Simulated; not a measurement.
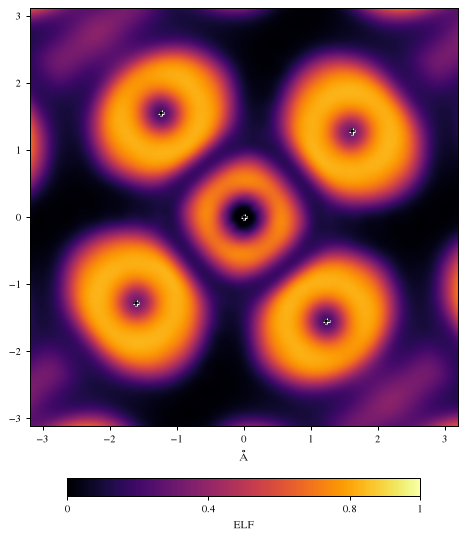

The electron localisation function on a plane through atoms (crosses mark nuclei in the plane).

Level of theory: DFT PBE, scalar-relativistic, plane waves, PAW.

Candidates:
A. Al3GaN4, a = 4.44 Å, b = 4.44 Å, c = 4.44 Å, α = 90.00°, β = 90.00°, γ = 90.00°. Space group P-43m; a structure from a database of computed crystals, not necessarily the ambient phase.
B. AlGaAs2, a = 4.06 Å, b = 4.06 Å, c = 19.87 Å, α = 90.00°, β = 90.00°, γ = 120.00°. Space group R3m; a structure from a database of computed crystals, not necessarily the ambient phase.
C. WO2, a = 5.41 Å, b = 5.68 Å, c = 5.68 Å, α = 76.92°, β = 61.59°, γ = 61.59°. Space group P4₂/mnm; a structure from a database of computed crystals, not necessarily the ambient phase.

### Which candidate gave the map?

Candidate C: WO2 on the (100) plane of the calculation cell, which holds W and O. W–O (1.98 Å): the ELF peaks at about 0.80 in the valence shell of O, 0.6 Å from its nucleus, and drops to about 0.20 between the two atoms. W–O (2.06 Å): the ELF peaks at about 0.80 in the valence shell of O, 0.6 Å from its nucleus, and is about 0.15 at the midpoint.

Time and hardware: 3 timed runs behind this (PBE cell relaxation; inputs of 4 to 12 atoms) needed 7.3 s to 1.8 min of wall time each, on 2 to 4 threads of various AMD EPYC, Arm Neoverse and Intel Xeon processors. The hosts were shared, so the times are rough. The program was a development build.
